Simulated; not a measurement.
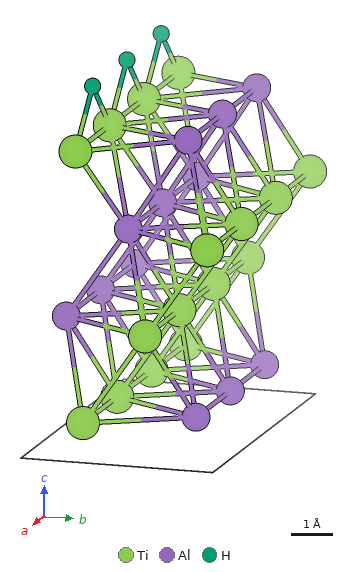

This is the input geometry for a constrained relaxation of a slab of composition Ti4Al4H (cut from the P4/mmm phase). Style: ball-and-stick. Shown: the 3 × 1 repeat of the cell, outlined in the plane, without the vacuum, slightly off an axis.

Case: H put at a bridge Ti-Ti site. The slab is the (1 0 1) face of TiAl with H on it. 4 atoms are held fixed.

All numbers below come from DFT PBEsol, scalar-relativistic, plane waves, PAW.

The input:
```yaml
crystal:
  lattice:
    - [2.7951585985, 0.0, 0.0]
    - [0.0, 4.9116531041, 0.0]
    - [0.0, 0.0, 25.895185751]
  atoms:
    - { symbol: Ti, position: [0.0, 0.3238601685, 0.3282463421] }
    - { symbol: Al, position: [0.5, 0.8238601685, 0.3282463421] }
    - { symbol: Ti, position: [0.0, 0.6477203369, 0.4170039696] }
    - { symbol: Al, position: [0.5, 0.1477203369, 0.4170039696] }
    - { symbol: Ti, position: [0.0, 0.9714622164, 0.5052707184] }
    - { symbol: Al, position: [0.5, 0.4712922267, 0.5060950249] }
    - { symbol: Ti, position: [0.0, 0.2846919189, 0.5916210053] }
    - { symbol: Al, position: [0.5, 0.7827906297, 0.596752324] }
    - { symbol: H, position: [0.5, 0.2846919189, 0.6423206397] }
basis:
  ecutwfc: 420
kpoints:
  mp_grid: { grid: [10, 6, 1] }
hamiltonian:
  xc: pbesol
scf:
  occupations: { method: gaussian, width: 0.1 }
output:
  forces: true
  eigenvalues: true
relax:
  adjacent_minimum: "off"
  f_tol: 0.03
  max_steps: 70
  constraints: [{ sites: [0, 1, 2, 3] }]
efield:
  axis: 3
  dipole_correction: true
  ramp_width: 0.04
```

Launched with:
```bash
dft run input.yaml --threads 1 --pin off --max-ram 2560MiB --backend cpu --events-out ev --progress --plain --runs-dir out
```

> What does the optimiser find from here?

Over 6 accepted moves (7 points after the start) the energy falls by 0.190 eV per cell of the calculation. Largest force component left free by the constraints: 0.4 eV/Å at the start, 0.013 eV/Å at the end. The line search rejected the trial step at point 6 of the run, counted from 0. H9 moves most: 0.82 Å at 73° to the normal (−c side). Largest moves by element: H 0.82 Å, Ti 0.04 Å, Al 0.03 Å. The cell stays as it was. Among the contacts that change: Al8–H9 2.733 → 1.947 Å, Al4–Al6 2.801 → 2.776 Å, Al4–Ti5 2.816 → 2.834 Å, Ti7–Al8 2.821 → 2.805 Å.

After the run, drawn alike:

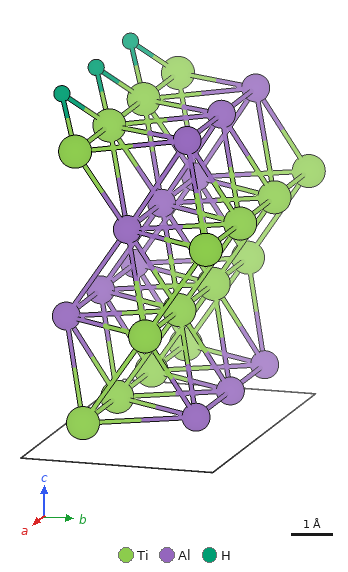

Limits of the set-up: the periodic images lie only 2.8 Å apart, so the values are limited by the cell's size.

Timing: the PBEsol relaxation behind this (9 atoms in its input) needed 2 min (wall time) on one thread of Intel Xeon 6975P-C (Granite Rapids), with a peak memory of 0.69 GiB. The host was shared, so the time is rough. The program was a development build.
